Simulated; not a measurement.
**MoSe2: response to strain**

MoSe2 is deformed so: zz strain of -3 %. What stress and forces result, by LAPW, PAW and all-electron datasets made for the crystal?

Program: an electronic-structure code. Level of theory: DFT PBE, scalar-relativistic. These are calculated values, not measurements.

## Step 1: Starting point

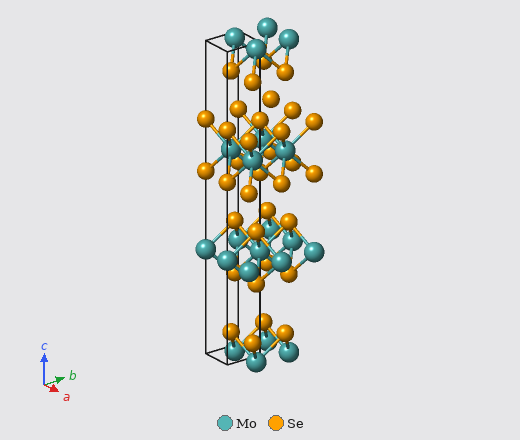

The starting structure, seen slightly off an axis (molybdenum teal, selenium orange). 2×2×1 cells are drawn. The cell drawn here is the conventional one.

Coordinates:

```cif
data_structure
_symmetry_space_group_name_H-M 'R3m:H'
_symmetry_Int_Tables_number 160
_cell_length_a 3.2920
_cell_length_b 3.2920
_cell_length_c 19.3920
_cell_angle_alpha 90.000
_cell_angle_beta 90.000
_cell_angle_gamma 120.000
_cell_volume 182.00
loop_
_atom_site_label
_atom_site_type_symbol
_atom_site_symmetry_multiplicity
_atom_site_Wyckoff_symbol
_atom_site_fract_x
_atom_site_fract_y
_atom_site_fract_z
_atom_site_occupancy
Mo1 Mo 3 a 0.00000 0.00000 0.33330 1
Se1 Se 3 a 0.66667 0.33333 0.08297 1
Se2 Se 3 a 0.33333 0.66667 0.24997 1
```

The file gives the conventional cell by its symmetry; the runs use the cell typed in the input.

Atoms are numbered in the order of the input: Mo1, Se2, Se3.

## Step 2: After the deformation

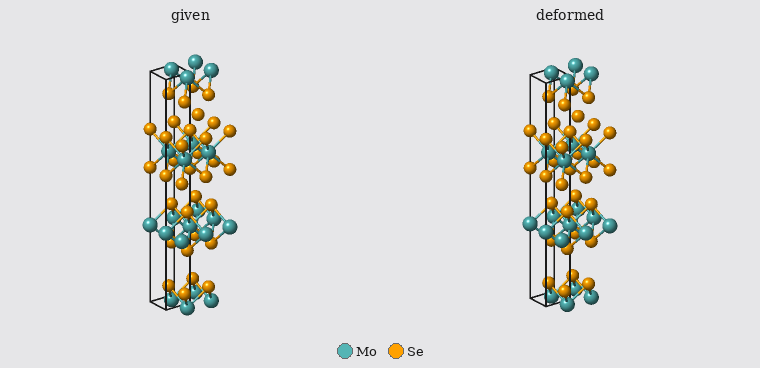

Given and deformed, at one scale.

Space group R3m before, R3m after.

## Step 3: LAPW, all electrons

Input file input.yaml:

```yaml
crystal:
  lattice:
    - [1.6460009463, 0.9503190894, 6.27008]
    - [-1.6460009463, 0.9503190894, 6.27008]
    - [0.0, -1.9006381789, 6.27008]
  atoms:
    - { symbol: Mo, position: [0.6667, 0.6667, 0.6667] }
    - { symbol: Se, position: [0.2503666667, 0.2503666667, 0.2503666667] }
    - { symbol: Se, position: [0.4167, 0.4167, 0.4167] }
kpoints:
  mp_grid: { grid: [13, 13, 13] }
  band_path:
    path:
      - [0.0, 0.0, 0.0]
      - [-0.5, -0.5, -0.5]
      - [-0.5, -0.1819811195, -0.8180188806]
      - [-0.1819811195, 0.1819811194, -0.5]
      - [0.0, 0.0, -0.5]
      - [0.0, 0.0, 0.0]
      - [0.0, 0.3409905597, -0.3409905597]
      - [-0.3409905597, 0.0, -0.6590094403]
      - [-0.5, 0.0, -0.5]
    npoints: 5
scf:
  occupations: { method: fermi_dirac, width: 0.08 }
hamiltonian:
  xc: pbe
  pseudopotentials: { kind: all_electron, lapw: { basis_error: 0.001 } }
output:
  forces: true
  stress: true
  eigenvalues: true
```

Launch:

```bash
dft run input.yaml --threads 1 --pin off --max-ram 4096MiB --backend cpu --events-out ev --progress --plain --runs-dir out
```

Standard output, cut to the lines that bear on the results:

```text
LAPW: plane waves up to 8.938 Å⁻¹, error target 1.0e-3 eV per atom; small_component_spin mean_spin; Se in spheres of 1.216 Å, 24 of its electrons in bands, Dirac shells []; Mo in spheres of 1.243 Å, 32 of its electrons in bands, Dirac shells []
[...]
Pseudopotentials: kind: all_electron
Pseudopotential: Mo, LAPW, valence charge 32, Koelling and Harmon's equation, gaussian nucleus
Pseudopotential: Se, LAPW, valence charge 24, Koelling and Harmon's equation, gaussian nucleus
Functional definition: PBE
[...]
Crystal: 3 atoms, lattice volume = 58.847 Å³
Basis set: ecut = 304.3918433590189 eV, 731 PW (Γ), FFT grids on a1−a3, a2−a3, a3, exchange–correlation at level 2
Bands: 48, of which v1, the nominal top of the filled ones, is band 40 counted from 1 (39 counted from 0)
Symmetry: 6 space group operations
Space group: R3m (ITA 160), of the structure as read, at distance tolerance 3.9e-5 Å
k-points: 231 of 2197 (time reversal used)
[...]
SCF iter   1: F=—  HF=-242431.769247 eV  |F-HF|=—  |Δ(HF+E_count)|=         —  Δρ=5.18e-2  dr2=2.01e0  ethr=2.51e-3  ⟨swp⟩=2.0  Hψ=69751  notcnv=0
[...]
the basis was enlarged: its passes take 304.3 KiB over the memory plan, 1 of 1 planned eigensolver slots
[...]
SCF iter  12: F=-242430.940496 eV  HF=-242430.940496 eV  |F-HF|=1.07e-8  |Δ(HF+E_count)|=   3.65e-8  Δρ=6.25e-6  dr2=3.33e-8  ethr=1.60e-10  ⟨swp⟩=3.0  Hψ=34205  notcnv=0
[...]
NSCF: frozen V_eff on 41 k-points
SCF converged after 12 iterations
Free energy (F): -242430.940496 eV
[...]
E sigma→0 (E₀):  -242430.940220 eV
Entropy (-TS):   -0.000552 eV (-0.184 meV/atom)
Fermi energy:    14.581870 eV
[...]
--- Forces (eV/Å), atoms counted from 1 ---
  atom   1  Mo     0.00000000    -0.00000000     0.11800136
  atom   2  Se     0.00000000     0.00000000    -2.06922201
  atom   3  Se     0.00000000    -0.00000000     1.95121091
[...]
--- Stress (GPa, compression-positive) ---
        9.597197       0.000000       0.000000
        0.000000       9.597197      -0.000000
        0.000000      -0.000000      19.905607
  P = ⅓ Tr σ = 13.0333 GPa (130.333 kbar)
--- Band table (eV; the first three rows and the last of 231) ---
[...]
```

Run time: 5.8 min. Hardware: 1 thread of Arm Neoverse V2, shared host; peak memory 1.3 GiB.

In short: pressure 13.03 GPa; gap 0.49 eV, indirect from T to S0–S2; largest force 2.069 eV/Å.

## Step 4: Frozen-core PAW

Input file input.yaml:

```yaml
crystal:
  lattice:
    - [1.6460009463, 0.9503190894, 6.27008]
    - [-1.6460009463, 0.9503190894, 6.27008]
    - [0.0, -1.9006381789, 6.27008]
  atoms:
    - { symbol: Mo, position: [0.6667, 0.6667, 0.6667] }
    - { symbol: Se, position: [0.2503666667, 0.2503666667, 0.2503666667] }
    - { symbol: Se, position: [0.4167, 0.4167, 0.4167] }
kpoints:
  mp_grid: { grid: [13, 13, 13] }
scf:
  occupations: { method: fermi_dirac, width: 0.08 }
hamiltonian:
  xc: pbe
  pseudopotentials: { kind: paw }
output:
  forces: true
  stress: true
  eigenvalues: true
  efg: { contact_densities: true }
```

Launch:

```bash
dft run input.yaml --threads 1 --pin off --max-ram 4096MiB --backend cpu --events-out ev --progress --plain --runs-dir out
```

Standard output, cut to the lines that bear on the results:

```text
[...]
Mo: output.efg is read without spin–orbit coupling, which moves field gradients at and beside such atoms by some per cent and up to a factor of two; PAW files take it under magnetization.noncollinear and magnetization.spin_orbit
[...]
Pseudopotentials: kind: paw
Pseudopotential: Mo, paw, valence charge 14, recommended cutoff 420 eV (normal)
Pseudopotential: Se, paw, valence charge 16, recommended cutoff 420 eV (normal)
[... 1 set-up line as earlier in the session ...]
[...]
Crystal: 3 atoms, lattice volume = 58.847 Å³
Basis set: ecut = 420 eV, 1173 PW (Γ), FFT grids on a1−a3, a2−a3, a3, exchange–correlation on 48×48×90 points (8 copies of the dense FFT grid, shifted against one another)
Bands: 28, of which v1, the nominal top of the filled ones, is band 23 counted from 1 (22 counted from 0)
[... 1 set-up line as earlier in the session ...]
[...]
  atom   1  Mo     0.00000000    -0.00000000     0.11822452
  atom   2  Se     0.00000000     0.00000000    -2.06956525
  atom   3  Se     0.00000000    -0.00000000     1.95135797
[...]
--- Stress (GPa, compression-positive) ---
        9.589034       0.000000      -0.000000
        0.000000       9.589034      -0.000000
        0.000000      -0.000000      19.903803
  P = ⅓ Tr σ = 13.0273 GPa (130.273 kbar)
--- PAW observables at the nuclei: V_zz in 10²¹ V/m², potentials from the cell's mean, atoms counted from 1 ---
  atom   1  Mo V_zz =    -9.542293   η = 0.0000   by run symmetry: allowed
            electrostatic potential = -6353.424632 V   contact ρ = 595251.873697 e/Å³
  atom   2  Se V_zz =   -12.358648   η = 0.0000   by run symmetry: allowed
            electrostatic potential = -4714.703044 V   contact ρ = 262886.316392 e/Å³
  atom   3  Se V_zz =   -12.631204   η = 0.0000   by run symmetry: allowed
            electrostatic potential = -4714.704931 V   contact ρ = 262886.392456 e/Å³
--- Band table (eV; the first three rows and the last of 231) ---
[...]
```

Wall time 25 s (1 thread of Arm Neoverse V2, shared host); peak memory 0.57 GiB.

This run gives: pressure 13.03 GPa; gap on the k mesh 0.56 eV (an odd mesh misses the zone boundary); largest force 2.070 eV/Å; Vzz Mo1 -9.54 (η = 0.00), Se2 -12.36 (η = 0.00), Se3 -12.63 (η = 0.00) (10²¹ V/m²).

## Step 5: Datasets made for this crystal

Changes to input.yaml since step 4:

```diff
@@ -15,3 +15,3 @@
   xc: pbe
-  pseudopotentials: { kind: paw }
+  pseudopotentials: { kind: all_electron, datasets: crystal }
 output:
```

Launch:

```bash
dft run input.yaml --threads 1 --pin off --max-ram 4096MiB --backend cpu --events-out ev --progress --plain --runs-dir out
```

Standard output, cut to the lines that bear on the results:

```text
[...]
band count auto-derived: 15 (N_el = 18.0; filled up to band 9; 13 by the electrons, moments and atoms)
Mo: output.efg is read without spin–orbit coupling, which moves field gradients at and beside such atoms by some per cent and up to a factor of two; PAW files take it under magnetization.noncollinear and magnetization.spin_orbit
[...]
[... 1 set-up line as earlier in the session ...]
Pseudopotential: Mo, paw, valence charge 14, recommended cutoff 300 eV (normal), Koelling and Harmon's equation, gaussian nucleus
Pseudopotential: Se, paw, valence charge 16, recommended cutoff 300 eV (normal), Koelling and Harmon's equation, gaussian nucleus
[... 1 set-up line as earlier in the session ...]
[...]
Crystal: 3 atoms, lattice volume = 58.847 Å³
Basis set: ecut = 300 eV, 701 PW (Γ), FFT grids on a1−a3, a2−a3, a3, exchange–correlation on 40×40×80 points (8 copies of the dense FFT grid, shifted against one another)
[...]
        9.595763       0.000000      -0.000000
        0.000000       9.595763      -0.000000
       -0.000000      -0.000000      19.905688
  P = ⅓ Tr σ = 13.0324 GPa (130.324 kbar)
  It holds what live shells' own plane waves past their cutoff add
--- PAW observables at the nuclei: V_zz in 10²¹ V/m², potentials from the cell's mean, atoms counted from 1 ---
  atom   1  Mo V_zz =    -9.526359   η = 0.0000   by run symmetry: allowed
            electrostatic potential = -6353.490775 V   contact ρ = 595305.980891 e/Å³
  atom   2  Se V_zz =   -12.527614   η = 0.0000   by run symmetry: allowed
            electrostatic potential = -4714.646030 V   contact ρ = 262956.746029 e/Å³
  atom   3  Se V_zz =   -12.805774   η = 0.0000   by run symmetry: allowed
            electrostatic potential = -4714.647887 V   contact ρ = 262956.823933 e/Å³
--- Band table (eV; the first three rows and the last of 231) ---
  k-point 0: bands = ["-1.0939", "0.6005", "7.3061", "10.9585", "10.9585", "12.0925", "12.0925", "13.1933", "13.5886", "16.5304", "16.5304", "17.1408", "17.1408"]
[...]
```

Run time: 54 s. Hardware: 1 thread of Arm Neoverse V2, shared host; peak memory 1.2 GiB.

Result: pressure 13.03 GPa; gap on the k mesh 0.56 eV (an odd mesh misses the zone boundary); largest force 2.070 eV/Å; Vzz Mo1 -9.53 (η = 0.00), Se2 -12.53 (η = 0.00), Se3 -12.81 (η = 0.00) (10²¹ V/m²).

## Step 6: Side by side

Stress (GPa, compression positive):

```
          method    xx    yy     zz    yz    xz    xy
            LAPW  9.60  9.60  19.91  0.00  0.00  0.00
             PAW  9.59  9.59  19.90  0.00  0.00  0.00
crystal datasets  9.60  9.60  19.91  0.00  0.00  0.00
```

Forces (eV/Å):

```
atom  LAPW x  LAPW y  LAPW z  PAW x  PAW y   PAW z  crystal datasets x  crystal datasets y  crystal datasets z
 Mo1   0.000   0.000   0.118  0.000  0.000   0.118               0.000               0.000               0.118
 Se2   0.000   0.000  -2.069  0.000  0.000  -2.070               0.000               0.000              -2.070
 Se3   0.000   0.000   1.951  0.000  0.000   1.951               0.000               0.000               1.952
```

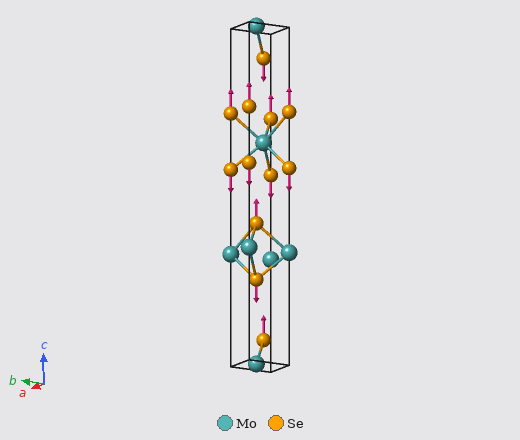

Forces of the LAPW run as arrows; the longest is 2.069 eV/Å.

| method | pressure (GPa) | gap on the k mesh (eV) | largest force (eV/Å) | Vzz Mo1 (10²¹ V/m²) | Vzz Se2 (10²¹ V/m²) | Vzz Se3 (10²¹ V/m²) | SCF cycles, all passes |
| --- | --- | --- | --- | --- | --- | --- | --- |
| LAPW | 13.03 | 0.56 | 2.069 | – | – | – | 12 |
| PAW | 13.03 | 0.56 | 2.070 | -9.54 | -12.36 | -12.63 | 6 |
| crystal datasets | 13.03 | 0.56 | 2.070 | -9.53 | -12.53 | -12.81 | 11 |

## Step 7: What came out

| quantity | value |
| --- | --- |
| pressure | LAPW 13.03, PAW 13.03, crystal datasets 13.03 GPa |
| largest shear or deviatoric stress (LAPW) | 6.87 GPa |

What this shows: The largest part of the stress beyond the pressure is 6.87 GPa in size, in the zz component; the atoms are carried along and not relaxed. No run of the undeformed cell stands beside it, so the pressure holds what the given cell had before the change. PAW: stress within 0.01 GPa of LAPW, forces within 1 meV/Å. Crystal datasets: stress within 0.01 GPa of LAPW, forces within 1 meV/Å.
